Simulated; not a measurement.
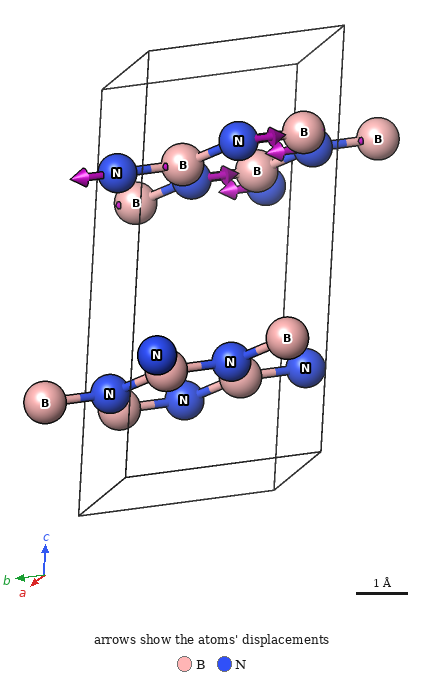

One vibrational mode of solid BN at the zone centre of a doubled cell. Displacements are drawn as purple arrows; their common scale and sign are arbitrary. The picture is a ball-and-stick view of the cell of the calculation, seen from a free direction.

Method: DFT PBE, scalar-relativistic, plane waves, PAW. Set-up: plane-wave cutoff 420 eV; k-point mesh 10 × 10 × 10; occupations gaussian; smearing width 0.05 eV; no spin polarisation.

Frequencies are those without the non-analytic (LO–TO) term.

> Describe the mode and give its frequency.

This is a doubly degenerate mode (one member of the set is drawn) at 1146 cm⁻¹, level 8 of 11, counted from below (the three translations aside). All motion is along b of the drawn cell; atoms of one kind move against one another, with no net shift of any sublattice; it stretches short B–N bonds (1.45 Å); the kinetic energy is shared as N 98 %, B 2 %. It changes sign from one half of the doubled cell to the other: it belongs to the zone boundary, q = (0, 1/2, 1/2) in the reciprocal vectors of the undoubled cell.

Limits of the set-up: without a dispersion correction the spacing of layers or molecules that only dispersion holds together is unreliable.

Time and hardware: the PBE phonon run behind this took 3 min of wall time on 2 threads of Arm Neoverse V1, with a peak memory of 1.2 GiB. The command was `dft run input.yaml --threads 2 --pin off --max-ram 5120MiB --backend cpu --events-out ev --progress --plain --runs-dir out`. The host was shared, and the program was a development build.
